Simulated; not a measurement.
The input:

```
crystal:
  lattice:
    - [2.0048454203, -5.0508365081, 0.0]
    - [2.0048454203, 5.0508365081, 0.0]
    - [0.0, 0.0, 3.77495441]
  atoms:
    - { symbol: Sc, position: [0.86300927, 0.13699073, 0.25] }
    - { symbol: Sc, position: [0.13699073, 0.86300927, 0.75] }
    - { symbol: Ge, position: [0.58950717, 0.41049283, 0.25] }
    - { symbol: Ge, position: [0.41049283, 0.58950717, 0.75] }
kpoints:
  mp_grid: { grid: [9, 9, 9] }
  band_path:
    path:
      - [0.0, 0.0, 0.0]
      - [-0.5, 0.5, 0.0]
      - [-0.2893890197, 0.7106109803, 0.0]
      - [0.2893890197, 0.2893890197, 0.0]
      - [0.0, 0.0, 0.0]
      - [0.0, 0.0, 0.5]
      - [0.2893890197, 0.2893890197, 0.5]
      - [-0.2893890197, 0.7106109803, 0.5]
      - [-0.5, 0.5, 0.5]
    npoints: 8
scf:
  occupations: { method: fermi_dirac, width: 0.05 }
hamiltonian:
  xc: r2scan
  pseudopotentials: { kind: paw }
output:
  forces: true
  stress: true
  eigenvalues: true
  efg: { contact_densities: true }
  populations: true
  bader: true
  dos: { projected: true, de: 0.2, e_range: [-14, 8] }
```

Predict the main features of the band structure and density of states. The path is Γ–Y–C0–Σ0–Γ–Z–A0–E0–T.

A metal: bands cross the Fermi level along this path. At Γ the nearest levels lie 0.81 eV below and 0.27 eV above the Fermi level. The density of states at the Fermi level is about 2 per eV and cell (mean within 0.25 eV), or 0.49 per atom. By projected weight, the states within 0.3 eV of the Fermi level are Sc 3d (80 %) and Ge 4p (20 %).

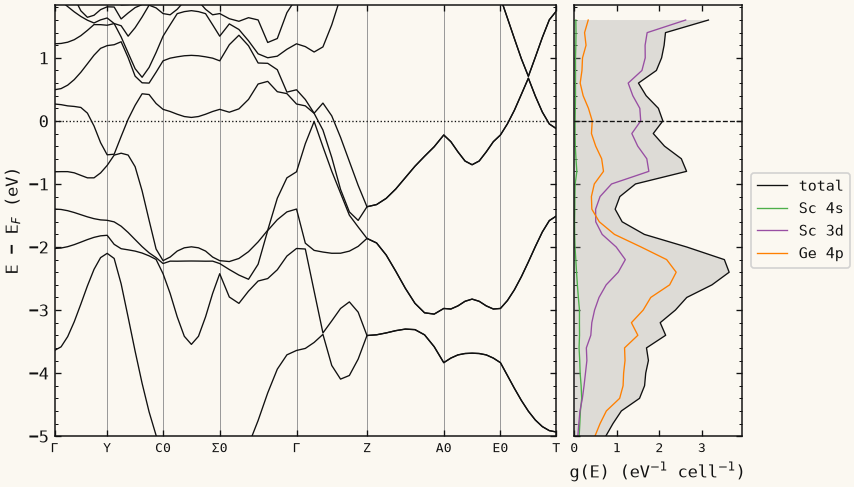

Band structure and density of states. Energies are counted from the Fermi level. The path runs straight from each named point to the next. The partial curves are projected on Löwdin-orthogonalised atomic shells.

Time and hardware: the run behind this (4 atoms in its input) took 80 s of wall time on one thread (processor not recorded). The program was a development build.
